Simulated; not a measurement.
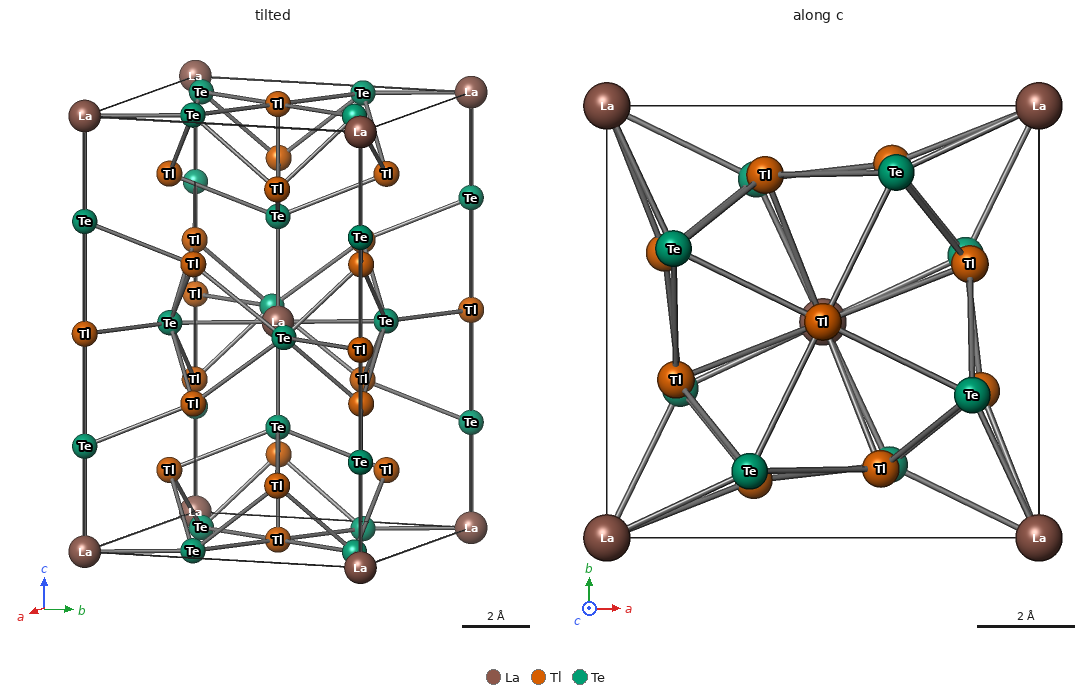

The image is a ball-and-stick drawing of a crystal, viewed slightly off an axis and along the c axis. Thin lines show the conventional unit cell, with boundary atoms drawn in all their periodic places.

LaTl9Te6, space group I4/m (No. 87), a = 8.939 Å, b = 8.939 Å, c = 13.246 Å, α = 90.00°, β = 90.00°, γ = 90.00°. The starting point was a structure listed in the Materials Project. Earlier steps of the study may have refined or changed the cell and positions. It went into a calculation with the program.

This one geometry was computed with an electronic-structure code (DFT, plane waves, PAW) at five levels of theory: PBE with spin-orbit coupling, PBE, HSE06, PBE0 and r2SCAN.

**How does the band gap change with the level of theory?**

PBE with spin-orbit coupling: a gap of 0.27 eV, indirect; PBE: a gap of 0.47 eV, indirect; r2SCAN: a gap of 0.73 eV, indirect; HSE06: a gap of 0.77 eV, indirect; PBE0: a gap of 1.28 eV, indirect.

**Collect the results in a table.**

| level | cutoff (eV) | k-mesh of the run's cell | gap (eV) | pressure (GPa) |
| --- | --- | --- | --- | --- |
| PBE with spin-orbit coupling | 420 | 4×4×4 | 0.27 | 1.1 |
| PBE | 420 | 4×4×4 | 0.47 | 1.4 |
| HSE06 | 420 | 2×2×2 | 0.77 | 1.0 |
| PBE0 | 420 | 2×2×2 | 1.28 | 1.0 |
| r2SCAN | 500 | 4×4×4 | 0.73 | 1.0 |

Gaps are taken on the k-mesh or band path of each run.

Time and hardware: 5 timed runs behind this (inputs of 16 atoms) took 6 s to 1.7 min of wall time each (median 8.4 s), on one NVIDIA H100 GPU, with 2 threads of AMD EPYC 7R13 (Zen 3). For example: r2SCAN single point, 6 s; PBE band structure, 6.7 s; PBE0 single point, 1.7 min; HSE06 single point, 1.7 min. This isn't a like-for-like benchmark. The hosts were shared, and the program was a development build.
